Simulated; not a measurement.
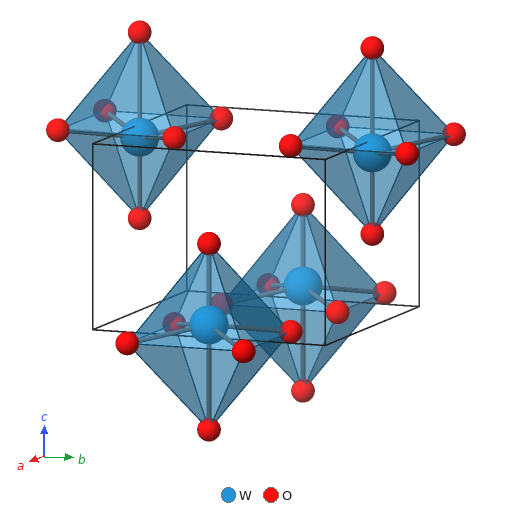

System: WO₃, space group P4/nmm (No. 129). The picture shows the conventional cell.

Structure:
```cif
data_structure
_symmetry_space_group_name_H-M 'P 1'
_symmetry_Int_Tables_number 1
_cell_length_a 5.3430
_cell_length_b 5.3430
_cell_length_c 4.0146
_cell_angle_alpha 90.000
_cell_angle_beta 90.000
_cell_angle_gamma 90.000
_cell_volume 114.61
loop_
_atom_site_label
_atom_site_type_symbol
_atom_site_fract_x
_atom_site_fract_y
_atom_site_fract_z
_atom_site_occupancy
W1 W 0.50000 0.00000 0.93136 1
W2 W 0.00000 0.50000 0.06864 1
O1 O 0.25000 0.75000 0.00000 1
O2 O 0.75000 0.75000 0.00000 1
O3 O 0.75000 0.25000 0.00000 1
O4 O 0.25000 0.25000 0.00000 1
O5 O 0.50000 0.00000 0.49503 1
O6 O 0.00000 0.50000 0.50497 1
```

Calculation: infrared-active and silent optical phonons at the zone centre of an insulator with atoms at rest in the given cell, intensity summed over the level, zero macroscopic field, imaginary frequencies are negative; PAW. Level: PBE, no spin polarisation.

- wave cutoff: 420 eV
- k mesh: 8×8×10
- occupations: fixed
- pressure: 0 GPa

What does the calculation give for the infrared spectrum of the zone-centre phonons?

Three modes are imaginary, the softest at 160.6i cm⁻¹, so the structure is dynamically unstable. The strongest infrared line is at 571.7 cm⁻¹, followed by 802.6 (33 % of it).

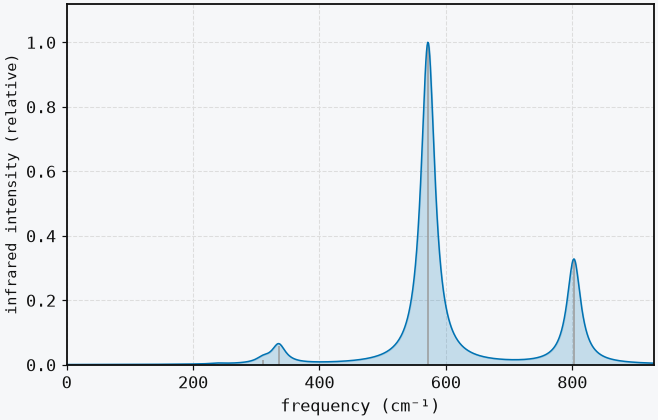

Lines are broadened by Lorentzians of 27 cm⁻¹ full width; the spectrum is scaled to its strongest line. These are zero-field (TO) frequencies; inactive modes don't show. Modes with imaginary frequency are left out of the spectrum.

Note: a crossing between the sampled k points may be missed; response not fully shown to be converged on the k mesh.

Run time: the PBE phonon run behind this took 7.1 min of wall time on 2 threads of Intel Xeon 6975P-C (Granite Rapids), with a peak memory of 4.7 GiB. Launch command: `dft run input.yaml --threads 2 --pin off --max-ram 7168MiB --backend cpu --events-out ev --progress --plain --runs-dir out`. The host was shared, and the program was a development build.
